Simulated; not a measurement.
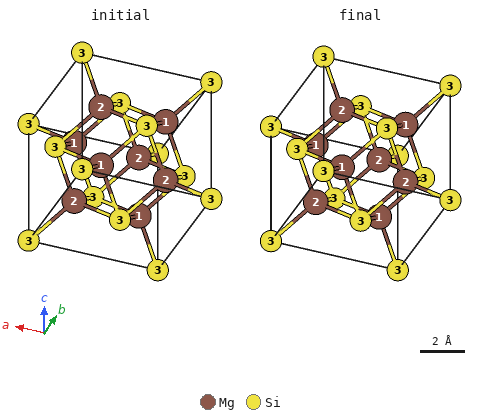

The structure of crystalline Mg2Si (set up in Fm-3m) before (left) and after (right) a relaxation, at one scale.

Style: ball-and-stick. Shown: the conventional cell (4 times the calculation's cell), from a free direction. Lengths and directions refer to the drawn axes.

All numbers below come from an electronic-structure code, DFT PBE+D3(BJ), scalar-relativistic, plane waves, PAW.

Input file:
```yaml
crystal:
  lattice:
    - [0.0, 3.195, 3.195]
    - [3.195, 0.0, 3.195]
    - [3.195, 3.195, 0.0]
  atoms:
    - { symbol: Mg, position: [0.25, 0.25, 0.25] }
    - { symbol: Mg, position: [0.75, 0.75, 0.75] }
    - { symbol: Si, position: [0.0, 0.0, 0.0] }
basis:
  ecutwfc: 420
kpoints:
  mp_grid: { grid: [10, 10, 10] }
hamiltonian:
  xc: pbe
  dispersion: d3bj
scf:
  occupations: { method: gaussian, width: 0.01 }
output:
  forces: true
  stress: true
  eigenvalues: true
  write_density: true
  write_potential: true
  elf: true
  volumetric_format: npy
relax:
  adjacent_minimum: "off"
  f_tol: 0.005
  max_steps: 80
  cell: { stress_tol: 0.05 }
```

Command:
```bash
dft run input.yaml --threads 4 --pin off --max-ram 12288MiB --backend cpu --events-out ev --progress --plain --runs-dir out
```

Question: What changed between the two?

Answer: After 3 accepted moves (4 points after the start) the energy has fallen by 11.1 meV per atom. All forces vanish by symmetry, so only the cell relaxes. The pressure goes from −2.90 to 0.00 GPa. At 1 point the geometry stayed and the basis and grid were re-selected for the new cell (energy shift of 0.1 meV per atom at most each time). No atom moves by more than 0.005 Å relative to the cell. The drawn cell changes as follows: a = b = c 6.390 → 6.274 Å (−1.8 %); the volume changes by −5.4 %. Near-neighbour distances that change, for instance: Mg1–Si3 2.767 → 2.717 Å. The space group stays Fm-3m (No. 225).

A run of the PBE+D3(BJ) cell relaxation behind this (3 atoms in its input) needed 4.3 s (wall time) on 4 threads of Arm Neoverse V1, with a peak memory of 0.38 GiB. The host was shared with other jobs. The program was a development build.
